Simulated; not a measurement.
Read the following structure.

```
Pr N
1.0
     5.15500    0.00000    0.00000
     0.00000    5.15500    0.00000
     0.00000    0.00000    5.15500
Pr N
4 4
Direct
  0.00000 0.00000 0.00000
  0.00000 0.50000 0.50000
  0.50000 0.00000 0.50000
  0.50000 0.50000 0.00000
  0.00000 0.00000 0.50000
  0.00000 0.50000 0.00000
  0.50000 0.00000 0.00000
  0.50000 0.50000 0.50000
```

Summarise the structure in words.

Answer. Chemical formula PrN. Its lattice is face-centred cubic, its space group Fm-3m (No. 225). Structure type: rock salt (NaCl type). One cell contains 4 Pr, 4 N, 8 atoms in all. The polyhedra are PrN6 octahedra; they share corners and edges. Pr is coordinated by six N in an octahedral arrangement at 2.58 Å. N is coordinated by six Pr in an octahedral arrangement at 2.58 Å. The bonds build a three-dimensional framework.

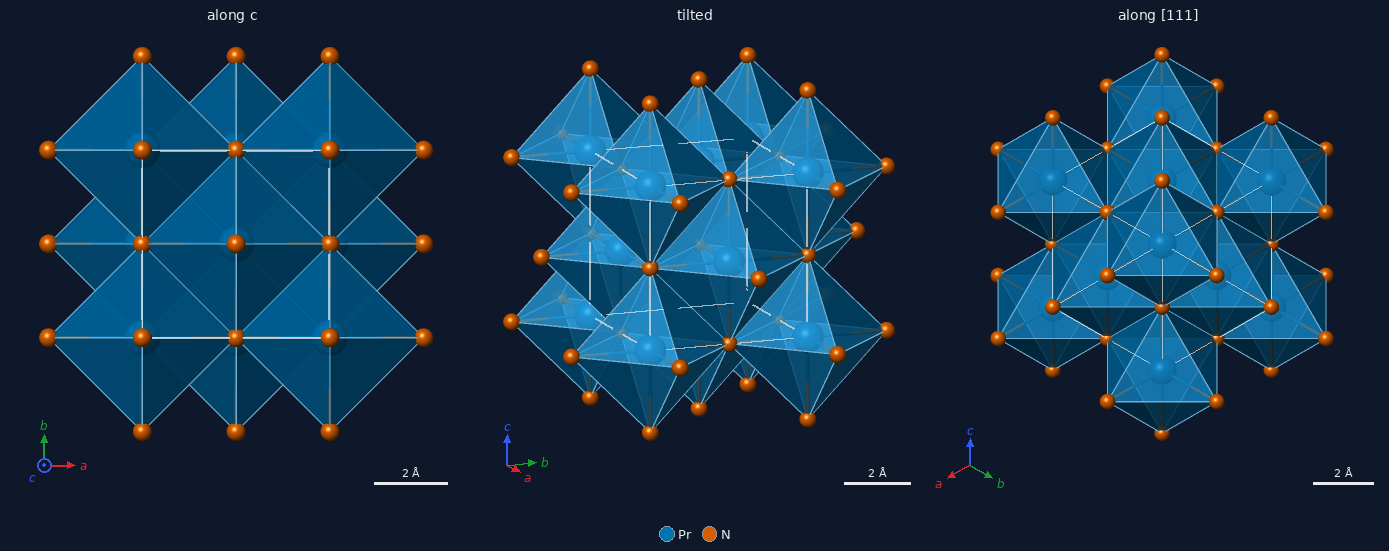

The image is a polyhedral drawing of a crystal, viewed along the c axis, slightly off an axis and along [111]. Lines trace the edges of the conventional unit cell. A few atoms beyond the faces are included.

The initial geometry was a structure as deposited in the Crystallography Open Database. Earlier steps of the study may have refined or changed the cell and positions. The program was used for an electronic-structure calculation on it.

At this level of theory the cell isn't at rest (stretched, at -13 GPa), so its distances can differ from those at equilibrium, the more so the softer the solid.

Time and hardware: the run behind this (4 atoms in its input) needed 3 s on 2 threads (processor not recorded). The program was a development build.
